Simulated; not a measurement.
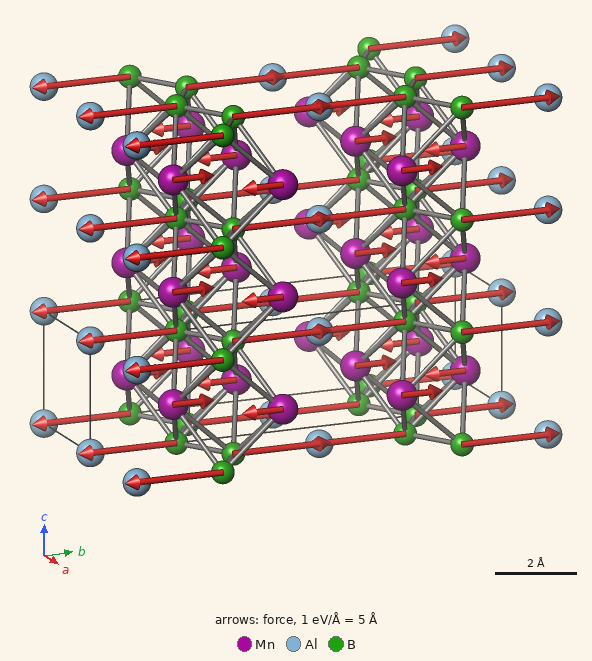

Starting geometry of a crystal of Mn2AlB2 (set up in Cmmm) with the computed forces as red arrows. The picture is a ball-and-stick view of the conventional cell (2 times the calculation's cell), repeated 2 × 1 × 3 with one cell outlined, seen slightly off an axis. Lengths and directions refer to the drawn axes.

These are results of DFT PBE, scalar-relativistic, plane waves, PAW, not measurements.

Input file:
```yaml
crystal:
  lattice:
    - [1.46, -5.54, 0.0]
    - [1.46, 5.54, 0.0]
    - [0.0, 0.0, 2.89]
  atoms:
    - { symbol: Mn, position: [0.645, 0.355, 0.5], spin: 0.47 }
    - { symbol: Mn, position: [0.355, 0.645, 0.5], spin: 0.47 }
    - { symbol: Al, position: [0.0, 0.0, 0.0] }
    - { symbol: B, position: [0.791, 0.209, 0.0] }
    - { symbol: B, position: [0.209, 0.791, 0.0] }
basis:
  ecutwfc: 420
kpoints:
  mp_grid: { grid: [12, 12, 12] }
hamiltonian:
  xc: pbe
scf:
  occupations: { method: gaussian, width: 0.1 }
output:
  forces: true
  stress: true
  eigenvalues: true
  populations: true
magnetization:
  spin_polarized: true
relax:
  adjacent_minimum: "off"
  f_tol: 0.005
  max_steps: 80
  cell: { stress_tol: 0.05 }
```

Run as
```bash
dft run input.yaml --threads 1 --pin off --max-ram 2560MiB --backend cpu --events-out ev --progress --plain --runs-dir out
```

What follows when this structure is relaxed?

Answer. It isn't relaxed: the largest force vector, on B atoms, is 0.53 eV/Å. The atoms end up moving mostly along the starting forces (cosine between the two patterns 0.96). The energy falls by 11.4 meV per atom in 5 accepted moves (6 points after the start). The largest force component goes from 0.53 to 0.00082 eV/Å. The pressure goes from −6.48 to −0.03 GPa. The SCF was repeated once at an unchanged geometry on a basis and grid sized afresh for the cell, which shifted the energy by 0.2 meV per atom at most. The largest moves relative to the cell, 0.033 Å, are those of B4 and B5. B4 goes along −b. Largest moves by element: B 0.033 Å, Mn 0.004 Å. Al stays in place. The drawn cell changes as follows: a 2.920 → 2.892 Å (−1.0 %), b 11.080 → 11.078 Å (0.0 %), c 2.890 → 2.830 Å (−2.1 %); the volume changes by −3.0 %. Some distances before and after: Mn1–B5 2.173 → 2.132 Å, Al3–B4 2.316 → 2.282 Å, B4–B5 1.720 → 1.744 Å, Mn1–Al3 2.608 → 2.586 Å. Bond angles that change, for instance: B5–Mn2–B5 83.5° → 81.4°. The space group stays Cmmm (No. 65).

Run time: the PBE cell relaxation behind this (5 atoms in its input) took 6.7 min on one thread of Arm Neoverse V1. The host was shared, and the program was a development build.
